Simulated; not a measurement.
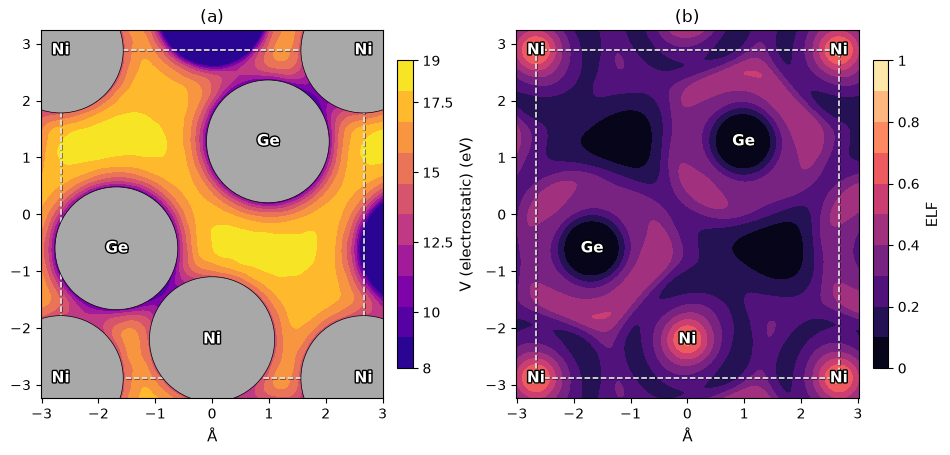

Figure. NiGe. (a) electrostatic potential energy of an electron; (b) ELF on the (010) plane of the conventional cell. Grey discs cover the atomic cores in the potential map.

Space group Pnma; a cell that goes back to a database of computed crystals (as listed there, or changed since), not necessarily the ambient phase; the program warned that a starting moment wasn't kept; spin-polarised, but the moments vanished.

These are results of DFT, r2SCAN, plane-wave PAW, default files, scalar-relativistic, not measurements.

Q: What does the map show?

A: The section cuts through Ni and Ge sites.
Ni–Ge (2.32 Å): the ELF is about 0.40 at the midpoint.
Ni–Ge (2.49 Å): the ELF is about 0.45 at the midpoint.
The features right at Ni lie inside the PAW spheres, where the map follows smoothed inner orbitals and isn't to be read closely.
Outside the cores the potential energy rises away from the atoms and is highest about 1.7 Å from the nearest atoms; its zero is arbitrary.

Q: Does the calculation give a band gap?

A: It is metallic or semimetallic at this level of theory: no gap opens.

The run behind this (8 atoms in its input) took 13 min (wall time) on one thread of Arm Neoverse V1, with a peak memory of 1.6 GiB. The command was `dft run input.yaml --threads 1 --pin off --max-ram 3072MiB --backend cpu --events-out ev --progress --plain --runs-dir out`. The host was shared, and the program was a development build.
